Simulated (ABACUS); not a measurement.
# Energy of Pb along an even scaling of the cell

System: Pb (Im-3m, 1 atom in the cell).
Method: Kohn-Sham DFT of a periodic cell, PBE, PseudoDojo NC SR 0.4.1 PBE standard, no spin polarisation (ABACUS 3.10.1).

The 7 runs differ only in the geometry, by an even scaling of the cell at fixed fractional positions. The structure derives from a Materials Project entry.

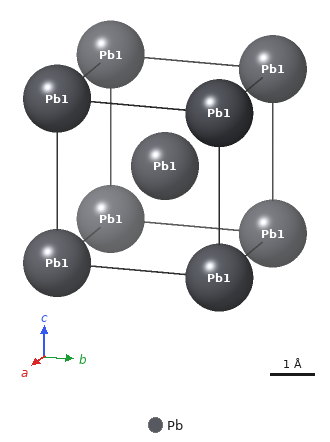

Figure 1. The structure of run 4 (spheres-only view of the cell 2 times as large as that of the calculation, set on its symmetry axes, seen slightly off an axis; atoms are numbered from 1 in the order of the input).

## Input file of run 4
```
INPUT_PARAMETERS
suffix              Pb
calculation         scf
basis_type          pw
pseudo_dir          ./
symmetry            1
dft_functional      pbe
ecutwfc             63
pseudo_rcut         10
nspin               1
nbands              11
ks_solver           dav
smearing_method     fd
smearing_sigma      0.00367493
scf_thr             1e-08
scf_nmax            100
mixing_type         broyden
mixing_beta         0.7
cal_force           1
cal_stress          1
kpar                4
```

## File STRU of run 4
```
ATOMIC_SPECIES
Pb 207.2000 Pb.upf

LATTICE_CONSTANT
1.8897261246

LATTICE_VECTORS
-1.9796595667 1.9796595667 1.9796595667
1.9796595667 -1.9796595667 1.9796595667
1.9796595667 1.9796595667 -1.9796595667

ATOMIC_POSITIONS
Direct

Pb
0.0
1
0.0000000000 0.0000000000 0.0000000000 1 1 1
```

## File KPT of run 4
```
K_POINTS
0
Gamma
9 9 9 0 0 0
```

Command:
```bash
OMP_NUM_THREADS=1 mpirun -np 4 abacus > log
```

Lattice vectors (Å) and fractional positions of run 4:
```
  -1.979660    1.979660    1.979660
   1.979660   -1.979660    1.979660
   1.979660    1.979660   -1.979660
Pb  0.000000  0.000000  0.000000
```

Run 2 differs from it as follows:
```diff
--1.9796595667 1.9796595667 1.9796595667
-1.9796595667 -1.9796595667 1.9796595667
-1.9796595667 1.9796595667 -1.9796595667
+-1.9529041306 1.9529041306 1.9529041306
+1.9529041306 -1.9529041306 1.9529041306
+1.9529041306 1.9529041306 -1.9529041306
```

## Results, with one run withheld

| run | volume per atom (Å³) | free energy per atom, from the lowest run given (meV) | pressure (GPa) |
| --- | --- | --- | --- |
| 1 | 29.172 | 27.92 | 3.95 |
| 2 | 29.792 | ? | ? |
| 3 | 30.413 | 6.35 | 1.67 |
| 4 | 31.034 | 1.51 | 0.76 |
| 5 | 31.654 | 0.00 | −0.04 |
| 6 | 32.275 | 1.37 | −0.73 |
| 7 | 32.896 | 5.25 | −1.33 |

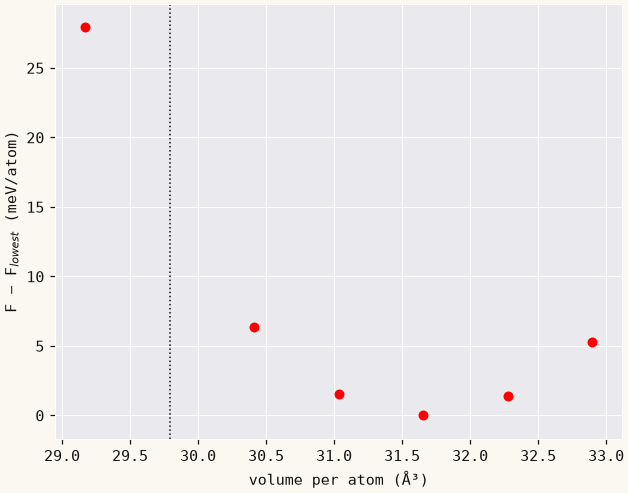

Figure 2. Free energy per atom of the runs given; the dotted line marks run 2.

Fit the runs given and predict run 2.

A cubic polynomial in V^(−2/3) (the Birch–Murnaghan form), fitted to the 6 runs given, misses them by at most 0.01 meV per atom. With x = V^(−2/3) − 0.10090 Å⁻², it reads F = 0.80249 + 1663 x + 8.6892e+05 x² + 8.4748e+06 x³ (meV per atom). At run 2 it gives 14.97 meV per atom, and the run itself gives 14.98. The slope of the fit gives a pressure −dF/dV of 2.76 GPa there, and the run prints 2.76 GPa. The fit has its minimum at 31.656 Å³ per atom, where V d²F/dV² gives 37.9 GPa: the bulk modulus at this level, since symmetry fixes the shape and the positions.

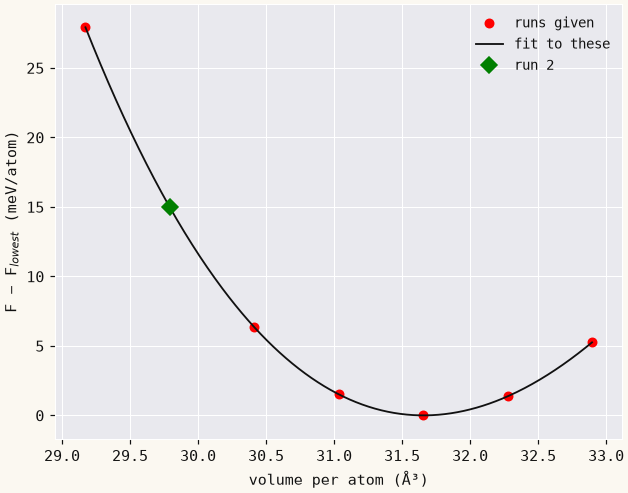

Figure 3. The fit and the withheld run.

## Some lines of the output (run 2)
```
[...]
                          Volume (Bohr^3) = 201.048
                             Volume (A^3) = 29.7922
 E_Fermi        0.8670614180         11.7969758005
 E_Fermi        0.8634300467         11.7475684598
 E_Fermi        0.8628452421         11.7396117850
 E_Fermi        0.8625008374         11.7349259190
 E_Fermi        0.8624993545         11.7349057418
 E_KS(sigma->0) -140.7601873112      -1915.1405989791
 E_Fermi        0.8624975933         11.7348817803
 final etot is -1915.1426735 eV
 EFERMI = 11.73488178 eV
 TOTAL-PRESSURE: 27.623455 KBAR
 !FINAL_ETOT_IS -1915.1426734955116444 eV
```

Notes: Spin–orbit coupling is left out, which matters for Pb.

Wall times: PBE single point, 3.4 s; PBE equation of state (6 runs), 3.4 to 4.1 s each. They ran on 4 MPI ranks of Intel Xeon 6975P-C (Granite Rapids). This isn't a like-for-like benchmark. The hosts were shared with other jobs, which can slow a run.
